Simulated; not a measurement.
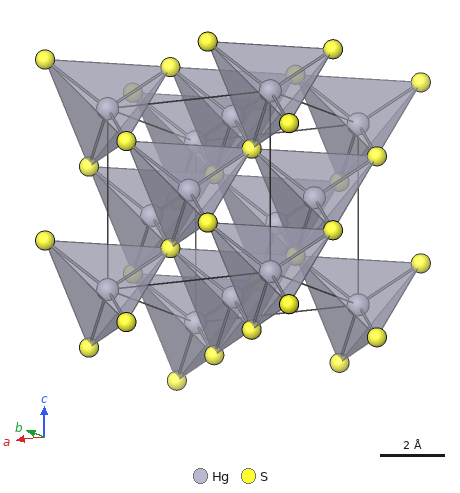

Reference structure: a symmetric starting cell of HgS. The picture is a polyhedral view of the conventional cell (4 times the calculation's cell), seen from a free direction. Lengths and directions refer to the drawn axes.

The calculation used DFT PBE, scalar-relativistic, plane waves, PAW. Set-up: plane-wave cutoff 420 eV; k-point mesh 12 × 12 × 12; occupations gaussian; smearing width 0.1 eV; no spin polarisation.

Change: All lengths are scaled by +2.4 % (volume +7.3 %), the atoms keeping their fractional coordinates. No relaxation follows. The starting cell wasn't computed here and needn't be at equilibrium, so the pressure needn't be due to the change alone.

Predict the response.

Answer. The pressure is −0.1 GPa (not all of it need come from the change, since the unchanged cell can be under pressure at this level too). All forces vanish by symmetry. Some distances before and after: Hg–S 2.537 → 2.597 Å. The space group stays F-43m (No. 216).

The changed structure in the same view:

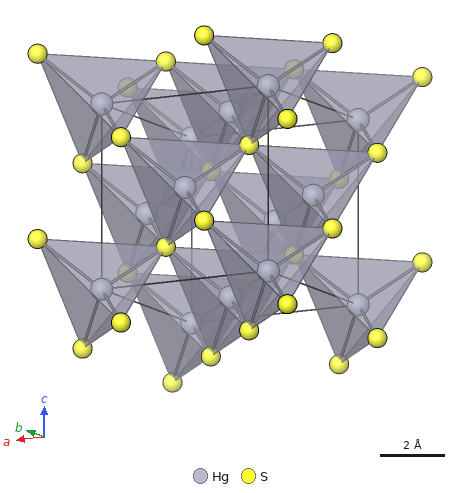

The PBE single point behind this (2 atoms in its input) took 2.2 s of wall time on one thread (processor not recorded). The program was a development build.
